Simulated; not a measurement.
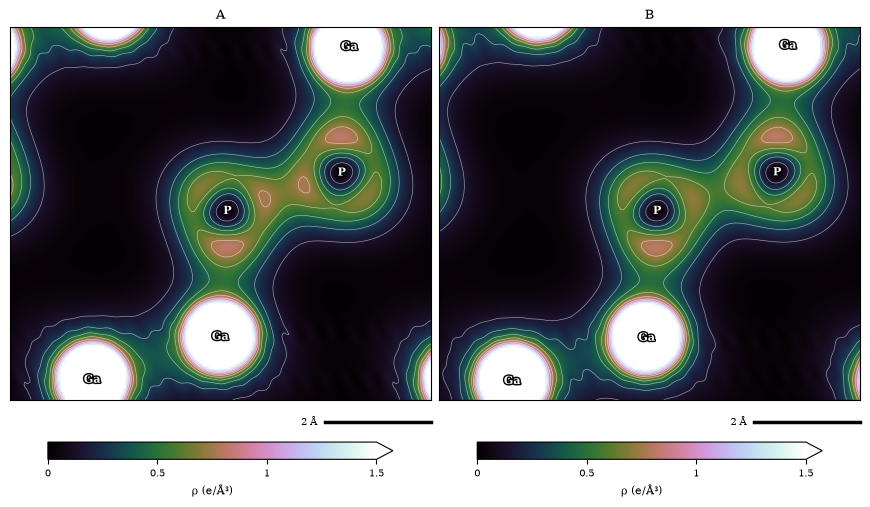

GaP. The valence electron density of two cells that differ in size and shape, on the (101̄) plane of each (indices in the axes of the calculation cell), at one length scale and on one colour scale; one has 21.0 and the other 22.1 Å³ an atom.

Method: DFT PBE, scalar-relativistic, plane waves, PAW.

The larger cell:

```
Ga P
1.0
     3.84819    0.00000    0.00000
    -1.92410    1.11088    6.90828
     1.92410   -3.33263    0.00000
Ga P
2 2
Direct
  0.43558 0.30675 0.43558
  0.56442 0.69325 0.56442
  0.05751 0.17252 0.05751
  0.94249 0.82748 0.94249
```

The smaller cell: a = 3.833 Å, b = 6.971 Å, c = 3.833 Å, α = 105.96°, β = 60.00°, γ = 105.96°.

Question: Which is the denser cell? Describe the effect of the change.

Answer: Panel A is the smaller cell, by 5 % in volume. From the larger cell to the smaller, Ga–P goes from 2.41 to 2.38 Å; P–P goes from 2.38 to 2.28 Å, and the density at its midpoint from 0.57 to 0.68 e/Å³; the pressure goes from −3.2 to −0.1 GPa; the Kohn–Sham gap goes from 0.27 eV to 0.76 eV.

PAW datasets: the set soft_1.

Timing: two timed runs behind this (PBE single point; inputs of 4 atoms) took 13 s of wall time each, on one thread of Intel Xeon Platinum 8259CL (Skylake/Cascade Lake). Launch command: `dft run input.yaml --threads 1 --pin off --max-ram 2048MiB --backend cpu --events-out ev --progress --plain --runs-dir out`. The hosts were shared, and the program was a development build.
